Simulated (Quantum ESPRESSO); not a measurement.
## Energy of Co$_{2}$Ge along an even scaling of the cell

System: Co$_{2}$Ge (6 atoms in the cell).
Method: Kohn-Sham DFT of a periodic cell, LDA, GBRV 1.5 LDA, spin-polarised (Quantum ESPRESSO 7.5).

The 7 runs differ only in the geometry, by an even scaling of the cell at fixed fractional positions. The structure derives from a Materials Project entry.

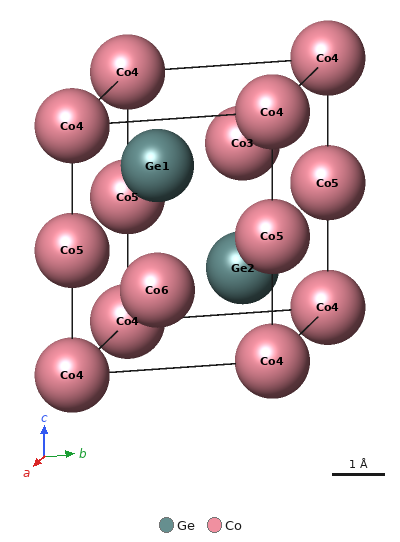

Figure 1. The structure of run 4 (spheres-only view of the cell of the calculation, seen slightly off an axis; atoms are numbered from 1 in the order of the input). An atom can appear more than once, as a periodic image.

### Input of run 4
```
&CONTROL
  calculation = 'scf'
  prefix = 'pwscf'
  outdir = './tmp'
  pseudo_dir = './pseudo'
  tprnfor = .true.
  tstress = .true.
  disk_io = 'nowf'
/
&SYSTEM
  ibrav = 0
  nat = 6
  ntyp = 2
  ecutwfc = 56
  ecutrho = 448
  nbnd = 65
  occupations = 'smearing'
  smearing = 'fd'
  degauss = 0.00367493
  nspin = 2
  starting_magnetization(1) = 0
  starting_magnetization(2) = 0.1176
/
&ELECTRONS
  conv_thr = 1.2d-09
  electron_maxstep = 120
  mixing_beta = 0.3
/
ATOMIC_SPECIES
Ge    72.6300 ge_lda_v1.4.uspp.F.UPF
Co    58.9332 co_lda_v1.2.uspp.F.UPF
CELL_PARAMETERS angstrom
   4.0052799007    0.0000000000    0.0000000000
  -2.0026399504    3.4686741433    0.0000000000
   0.0000000000    0.0000000000    5.0150490000
ATOMIC_POSITIONS crystal
Ge     0.6666666667    0.3333333333    0.7500000000
Ge     0.3333333333    0.6666666667    0.2500000000
Co     0.3333333333    0.6666666667    0.7500000000
Co     0.0000000000    0.0000000000    0.0000000000
Co     0.0000000000    0.0000000000    0.5000000000
Co     0.6666666667    0.3333333333    0.2500000000
K_POINTS automatic
4 4 3 0 0 0
```

Command:
```bash
OMP_NUM_THREADS=1 mpirun -n 2 pw.x -nk 2 -in pw.in > pw.out
```

Run 2 differs from it as follows:
```diff
-   4.0052799007    0.0000000000    0.0000000000
-  -2.0026399504    3.4686741433    0.0000000000
-   0.0000000000    0.0000000000    5.0150490000
+   3.9511478609    0.0000000000    0.0000000000
+  -1.9755739305    3.4217944216    0.0000000000
+   0.0000000000    0.0000000000    4.9472697589
```

### Results, with one run withheld

```csv
run,volume per atom (Å³),"free energy per atom, from the lowest run given (meV)",pressure (GPa)
1,10.916,0.00,−3.37
2,11.148,?,?
3,11.380,22.83,−12.26
4,11.612,43.14,−15.93
5,11.845,68.45,−19.17
6,12.077,98.15,−21.99
7,12.309,131.70,−24.45
```

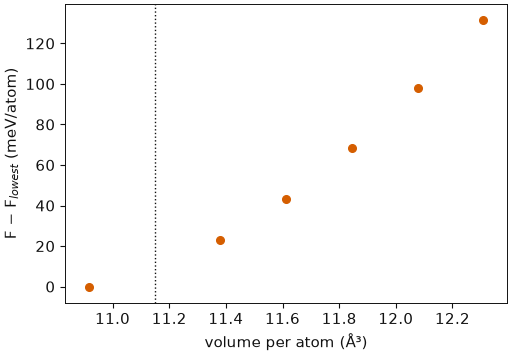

Figure 2. Free energy per atom of the runs given; the dotted line marks run 2.

Estimate the energy of run 2 from the others.

A cubic polynomial in V^(−2/3) (the Birch–Murnaghan form), fitted to the 6 runs given, misses them by at most 0.03 meV per atom. With x = V^(−2/3) − 0.19431 Å⁻², it reads F = 49.497 − 9396.5 x + 4.2386e+05 x² + 8.0267e+05 x³ (meV per atom). At run 2 it gives 8.23 meV per atom, and the run itself gives 8.20. The slope of the fit gives a pressure −dF/dV of −7.98 GPa there, and the run prints −8.09 GPa. The two needn't agree exactly: the fit is approximate, and the printed stress is taken on a finite basis. The fit has no minimum inside this range.

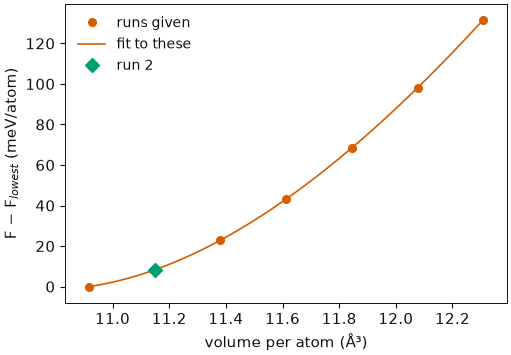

Figure 3. The fit and the withheld run.

### Some lines of the output (run 2)
```
[...]
     total energy              =   -1619.62297589 Ry
     total energy              =   -1619.62297464 Ry
     total energy              =   -1619.62298280 Ry
     total energy              =   -1619.62298012 Ry
     total energy              =   -1619.62298478 Ry
     total energy              =   -1619.62298522 Ry
     total energy              =   -1619.62298524 Ry
     total energy              =   -1619.62298624 Ry
     total energy              =   -1619.62298625 Ry
     the Fermi energy is    18.1880 ev
!    total energy              =   -1619.62298625 Ry
     The total energy is F=E-TS. E is the sum of the following terms:
     Computing stress (Cartesian axis) and pressure
          total   stress  (Ry/bohr**3)                   (kbar)     P=      -80.88
```

Notes: Points of doubt noted for this run: coarse mesh.

Cost: 7 timed runs behind this (LDA single point; inputs of 6 atoms) took 93 s to 5.1 min of wall time each (median 2.1 min), on 2 MPI ranks of Arm Neoverse V2. The hosts were shared, so the times are rough.
